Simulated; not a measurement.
**TaN: 6 runs along one coordinate**

System: TaN (6 atoms in the cell).
Method: DFT, PBEsol, all-electron LAPW, scalar-relativistic, no spin polarisation.

The 6 runs differ only in the geometry, by a strain of the cell at fixed fractional positions. Against run 4, the strain is εzz = η. The structure derives from an entry of the Crystallography Open Database.

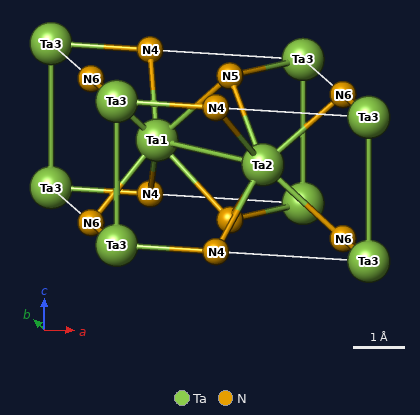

Figure 1. The structure of run 4 (ball-and-stick view of the cell of the calculation, seen slightly off an axis; atoms are numbered from 1 in the order of the input).

## Input of run 4
```yaml
crystal:
  lattice:
    - [5.1960008669, 0.0, 0.0]
    - [-2.5980004334, 4.4998687488, 0.0]
    - [0.0, 0.0, 2.94011]
  atoms:
    - { symbol: Ta, position: [0.3333333333, 0.6666666667, 0.5] }
    - { symbol: Ta, position: [0.6666666667, 0.3333333333, 0.5] }
    - { symbol: Ta, position: [0.0, 0.0, 0.0] }
    - { symbol: "N", position: [0.39285, 0.0, 0.0] }
    - { symbol: "N", position: [0.60715, 0.60715, 0.0] }
    - { symbol: "N", position: [0.0, 0.39285, 0.0] }
kpoints:
  mp_grid: { grid: [6, 6, 9] }
  band_path:
    path:
      - [0.0, 0.0, 0.0]
      - [0.5, 0.0, 0.0]
      - [0.3333333333, 0.3333333333, 0.0]
      - [0.0, 0.0, 0.0]
      - [0.0, 0.0, 0.5]
      - [0.5, 0.0, 0.5]
      - [0.3333333333, 0.3333333333, 0.5]
      - [0.0, 0.0, 0.5]
      - [0.5, 0.0, 0.5]
    npoints: 5
scf:
  occupations: { method: fermi_dirac, width: 0.01 }
hamiltonian:
  xc: pbesol
  pseudopotentials: { kind: all_electron, lapw: { basis_error: 0.001 } }
output:
  forces: true
  stress: true
  eigenvalues: true
```

Command:
```bash
dft run input.yaml --threads 2 --pin off --max-ram 8192MiB --backend cpu --events-out ev --progress --plain --runs-dir out
```

Run 3 differs from it as follows:
```diff
-    - [0.0, 0.0, 2.94011]
+    - [0.0, 0.0, 2.88189]
```

## Results, with one run withheld

| run | strain parameter η (%) | free energy per atom, from the lowest run given (meV) | pressure (GPa) |
| --- | --- | --- | --- |
| 1 | −3.9604 | 9.12 | 7.08 |
| 2 | −2.9703 | 0.00 | 3.22 |
| 3 | −1.9802 | ? | ? |
| 4 | 0.0000 | 2.99 | −6.97 |
| 5 | 0.9901 | 12.73 | −9.93 |
| 6 | 1.9802 | 26.50 | −12.68 |

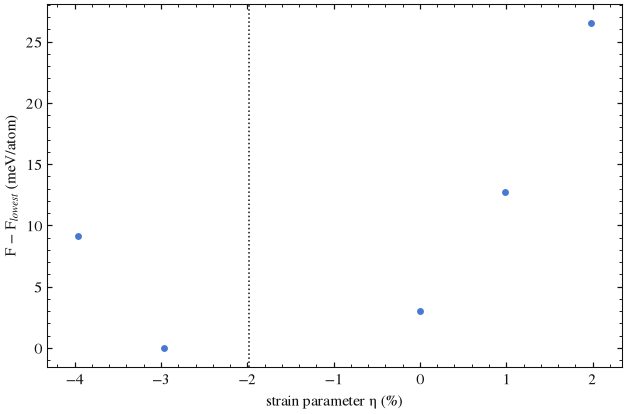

Figure 2. Free energy per atom of the runs given; the dotted line marks run 3.

Estimate the energy of run 3 from the others.

A cubic polynomial in the coordinate, fitted to the 5 runs given, misses them by at most 0.06 meV per atom. With x = η + 0.7921, it reads F = −1.9316 + 4.3776 x + 2.2876 x² − 0.061268 x³ (meV per atom). At run 3 it gives −3.80 meV per atom, and the run itself gives −3.63. The fit has its minimum at η = −1.7147 %.

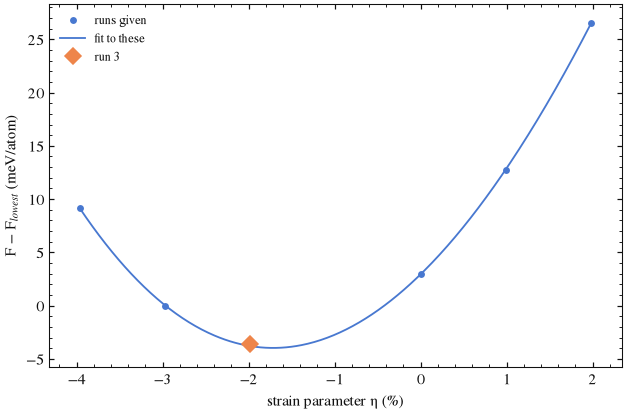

Figure 3. The fit and the withheld run.

## Output, shortened to warnings, some set-up lines, iterations and results (run 3)
```
Basis set: ecut = 425.12027566244456 eV, 1299 PW (Γ), exchange–correlation at level 2
Symmetry: 12 space group operations
k-points: 35 of 324 (time reversal used)
Initial density: superposition of atomic densities (chi_scale 0.1, normalization cell, long waves kept (reshape's long-wave potential 0.02 eV rms))
[...]
SCF iter   1: F=—  HF=-1277797.744066 eV  |F-HF|=—  |Δ(HF+E_count)|=         —  Δρ=1.39e-1  dr2=1.54e1  ethr=9.88e-3  ⟨swp⟩=2.0  Hψ=20259  notcnv=0
SCF iter   2: F=—  HF=-1277792.301233 eV  |F-HF|=—  |Δ(HF+E_count)|=    5.44e0  Δρ=2.73e-2  dr2=2.27e-1  ethr=1.46e-4  ⟨swp⟩=2.0  Hψ=16695  notcnv=0
SCF iter   3: F=—  HF=-1277792.084009 eV  |F-HF|=—  |Δ(HF+E_count)|=         —  Δρ=2.53e-2  dr2=4.85e-1  ethr=1.46e-4  ⟨swp⟩=3.0  Hψ=10842  notcnv=0
SCF iter   4: F=—  HF=-1277792.088505 eV  |F-HF|=—  |Δ(HF+E_count)|=   4.50e-3  Δρ=5.86e-3  dr2=2.06e-2  ethr=1.46e-4  ⟨swp⟩=2.2  Hψ=10398  notcnv=0
SCF iter   5: F=—  HF=-1277791.997356 eV  |F-HF|=—  |Δ(HF+E_count)|=   9.11e-2  Δρ=2.69e-3  dr2=3.57e-3  ethr=1.32e-5  ⟨swp⟩=2.2  Hψ=10404  notcnv=0
SCF iter   6: F=—  HF=-1277791.996176 eV  |F-HF|=—  |Δ(HF+E_count)|=   1.18e-3  Δρ=7.68e-4  dr2=6.55e-4  ethr=2.29e-6  ⟨swp⟩=2.0  Hψ=10394  notcnv=0
SCF iter   7: F=—  HF=-1277791.996054 eV  |F-HF|=—  |Δ(HF+E_count)|=   1.22e-4  Δρ=3.80e-4  dr2=1.20e-4  ethr=4.20e-7  ⟨swp⟩=2.0  Hψ=9838  notcnv=0
SCF iter   8: F=—  HF=-1277791.996037 eV  |F-HF|=—  |Δ(HF+E_count)|=   1.68e-5  Δρ=1.42e-4  dr2=1.61e-5  ethr=7.67e-8  ⟨swp⟩=2.0  Hψ=9838  notcnv=0
SCF iter   9: F=—  HF=-1277791.996033 eV  |F-HF|=—  |Δ(HF+E_count)|=   3.92e-6  Δρ=4.26e-5  dr2=1.60e-6  ethr=1.03e-8  ⟨swp⟩=2.0  Hψ=9838  notcnv=0
SCF iter  10: F=—  HF=-1277791.996030 eV  |F-HF|=—  |Δ(HF+E_count)|=   2.80e-6  Δρ=1.97e-5  dr2=2.64e-7  ethr=1.03e-9  ⟨swp⟩=2.0  Hψ=9838  notcnv=0
SCF iter  11: F=-1277791.996030 eV  HF=-1277791.996030 eV  |F-HF|=3.96e-9  |Δ(HF+E_count)|=   5.01e-8  Δρ=4.67e-6  dr2=1.34e-8  ethr=1.69e-10  ⟨swp⟩=2.0  Hψ=9838  notcnv=0
SCF 1 converged in 11 iterations: F = -1277791.996030 eV  dr2 = 1.34e-8
NSCF: frozen V_eff on 41 k-points
SCF converged after 11 iterations
Free energy (F): -1277791.996030 eV
Harris-Foulkes:  -1277791.996030 eV  (|F-HF|=3.96e-9)
Internal energy: -1277791.995688 eV  (E = F + TS)
E sigma→0 (E₀):  -1277791.995859 eV
Entropy (-TS):   -0.000342 eV (-0.057 meV/atom)
Fermi energy:    24.783358 eV
--- Per-component energies (eV) ---
  E_band       = -17420.657102
  E_kinetic    = 1425706.330001
  E_xc         = -26039.799655
  E_electrostatic = -2677458.526034  (all electrons and nuclei)
  E_smearing   = -0.000342  (= −TS)
  E_closure    = 0.000000  (closes the sum)
  E_atoms      = -1277726.704966  (free atoms, spherical and without spin; not in F)
  Σ components = -1277791.996030   (vs F -1277791.996030, Δ=0.00e0)
  Basis errors (estimates in eV, not in F): energy 4.2e-4 per atom: plane waves 3.7e-4 (2.2e-4 summed), levels above the bands 0.0e0, relativity 1.6e-8, radial functions 4.3e-5, core shells 7.1e-11; eigenvalues (radial functions only) 3.1e-6; not estimated: angular momenta, meshes, grids; target …
--- Forces (eV/Å), atoms counted from 1 ---
  atom   1  Ta    -0.00000000    -0.00000000     0.00000000
  atom   2  Ta    -0.00000000     0.00000000     0.00000000
  atom   3  Ta     0.00000000    -0.00000000     0.00000000
  atom   4  N     -0.02311124     0.00000000    -0.00000000
  atom   5  N      0.01155562     0.02001492    -0.00000000
  atom   6  N      0.01155562    -0.02001492    -0.00000000
  max |Σ_I F_I| component: 5.55e-17 eV/Å
--- Stress (GPa, compression-positive) ---
       -1.317881       0.000000       0.000000
        0.000000      -1.317881       0.000000
        0.000000       0.000000       1.448617
  P = ⅓ Tr σ = -0.3957 GPa (-3.957 kbar)
```

Notes: Spin–orbit coupling is left out, which matters for Ta.

Timing: 6 timed runs behind this (inputs of 6 atoms) took 2.9 to 3.1 min of wall time each (median 3 min), on 2 threads of Arm Neoverse V2. The hosts were shared with other jobs. The program was a development build.
